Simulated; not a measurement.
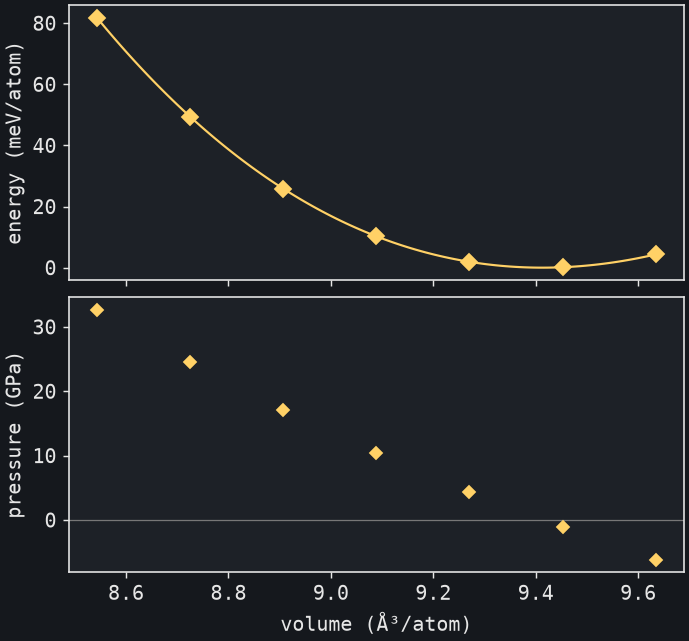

The picture above shows the energy and pressure against volume for NbB₂, space group P6/mmm (No. 191).

Cell as given: a = 3.086 Å, b = 3.086 Å, c = 3.306 Å, α = 90.00°, β = 90.00°, γ = 120.00°; 3 atoms.

How it was computed, with an electronic-structure code: plane-wave DFT, no spin polarisation; energies at scaled volumes of the given cell, shape and fractions fixed, counted from the fit's minimum, third-order Birch-Murnaghan fit. Level: RPBE.

- k mesh: 10×10×8
- occupations: Fermi–Dirac
- smearing width: 0.05 eV
- potentials: built-in PAW
- wave cutoff: 420 eV
- density cutoff: 1680 eV

How stiff is the solid, and where is its volume at rest?

A third-order Birch–Murnaghan fit gives V0 = 9.41 Å³/atom, B0 = 278 GPa and B′ = 4.0.

How does the pressure vary with volume?

It falls from 32.65 GPa at volume 8.5434 Å³/atom to −6.16 GPa at 9.6341 Å³/atom, and changes sign near 9.41 Å³/atom.

Caveats: the functional was run on potentials made for another functional; shape and atomic fractions are frozen while scaling, which makes layered, chain and framework solids too stiff.

The computed values:

| volume (Å³/atom) | energy (meV/atom) | pressure (GPa) |
| --- | --- | --- |
| 8.5434 | 81.73 | 32.65 |
| 8.7252 | 49.39 | 24.51 |
| 8.9070 | 25.83 | 17.13 |
| 9.0887 | 10.25 | 10.44 |
| 9.2705 | 1.92 | 4.36 |
| 9.4523 | 0.14 | −1.15 |
| 9.6341 | 4.34 | −6.16 |

Cost: the RPBE equation of state behind this (3 atoms in its input) took 12 s of wall time on 2 threads of Arm Neoverse N1. The host was shared, so the time is rough. The program was a development build.
